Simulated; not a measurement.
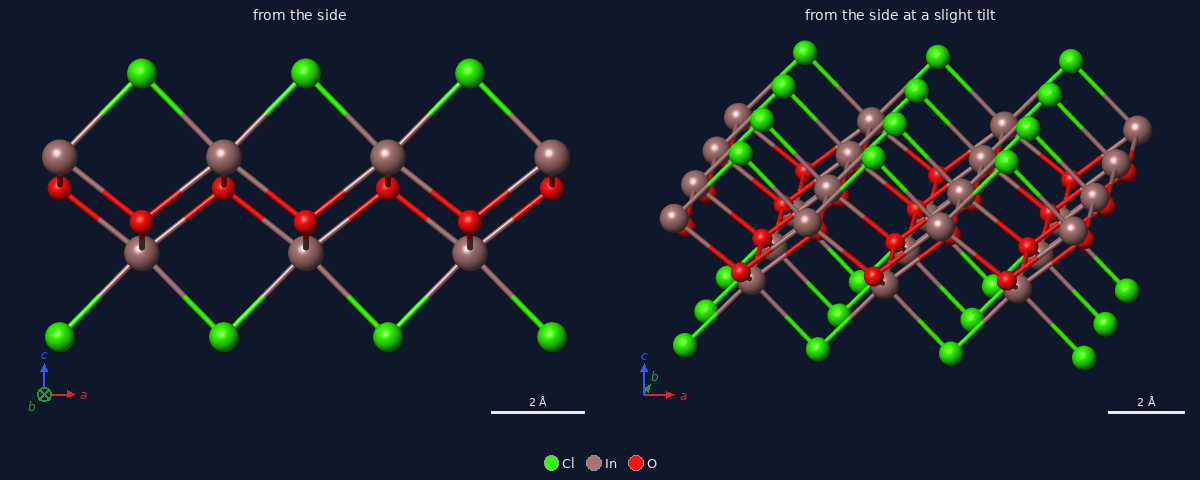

A ball-and-stick picture of a periodic slab, seen from the side and from the side at a slight tilt. The surface normal points up in side views; the vacuum is left out. 3×3 cells are drawn in the plane, with atoms at the edges repeated.

The cell holds 2 In, 2 Cl, 2 O.

Question: What do the upper and lower surfaces expose?

Answer: The top face ends in Cl, the bottom face in Cl. The two faces are alike.

Question: How far does the slab extend along the normal?

Answer: About 6 Å from the lowest to the highest atom.

Question: Count the planes and say what each contains, starting at the top.

Answer: Six planes: Cl / In / O / O / In / Cl.

Question: Describe the bonding.

Answer: The coordination shell of Cl holds two In in a bent arrangement at about 2.5 Å. Each In atom has four O and two Cl (about 2.1 to 2.3 Å to O, 2.5 Å to Cl) around it. Each O atom is coordinated by four In at about 2.1 to 2.3 Å. The contacts within bonding distance build InClO layers parallel to the surface.

Origin of the cell: a structure based on an entry of the Materials Project, from which a slab or single sheet was cut. The cell was then strained or its atoms displaced on purpose. The atoms were relaxed in a fixed cell with DFT PBE+D3(BJ), scalar-relativistic, plane waves, PAW.

The PBE+D3(BJ) relaxation behind this (6 atoms in its input) took 1.9 min of wall time on 2 threads (processor not recorded). Launch command: `dft run input.yaml --threads 2 --pin off --max-ram 6144MiB --backend cpu --events-out ev --progress --plain --runs-dir out`. The program was a development build.
